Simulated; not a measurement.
```
CELL_PARAMETERS angstrom
4.87380 -4.87380 0.00000
4.87380 4.87380 0.00000
0.00000 0.00000 3.31070
ATOMIC_POSITIONS crystal
Mn 0.50000 0.00000 0.50000
Mn 0.00000 0.50000 0.50000
Mn 0.00000 0.00000 0.00000
Mn 0.50000 0.50000 0.00000
F 0.80530 0.00000 0.50000
F 0.30530 0.50000 0.50000
F 0.50000 0.19470 0.00000
F 0.00000 0.69470 0.00000
F 0.19470 0.00000 0.50000
F 0.69470 0.50000 0.50000
F 0.00000 0.30530 0.00000
F 0.50000 0.80530 0.00000
```

Space group P4₂/mnm (the run itself found Cmmm); the program warned that a starting moment wasn't kept; spin-polarised.

The calculation used an electronic-structure code, Kohn-Sham DFT of a periodic cell, PBEsol, built-in PAW.

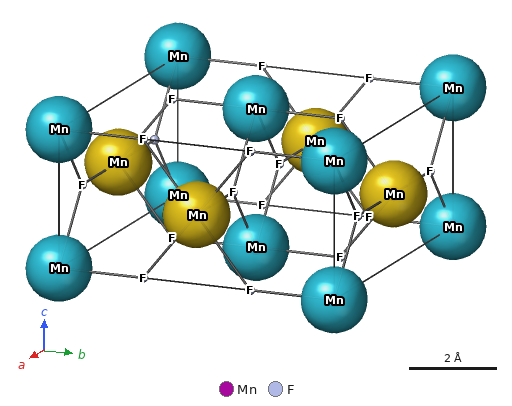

MnF2. Isosurfaces of the spin density at +0.5 (yellow) and −0.5 e/Å³ (cyan), seen slightly off an axis. Sticks mark near contacts.

Core electrons are frozen (PAW), and the valence fields are smoothed inside the atomic spheres.

> Where is the spin, and how is it ordered?

The largest spin moments sit on Mn: +4.1 μB (×2) and −4.1 μB (×2) in one cell of 12 atoms: antiferromagnetic in this solution, which needn't be the ground state, with nearest magnetic neighbours parallel and the sign changing further off. The cell of the calculation (6 atoms) carries 0.0 μB of net spin moment.

Cost: the PBEsol single point behind this (6 atoms in its input) took 27 s (wall time) on 2 threads of Intel Xeon Platinum 8259CL (Skylake/Cascade Lake), with a peak memory of 0.77 GiB. Launch command: `dft run input.yaml --threads 2 --pin off --max-ram 5632MiB --backend cpu --events-out ev --progress --plain --runs-dir out`. The host was shared, so the time is rough. The program was a development build.
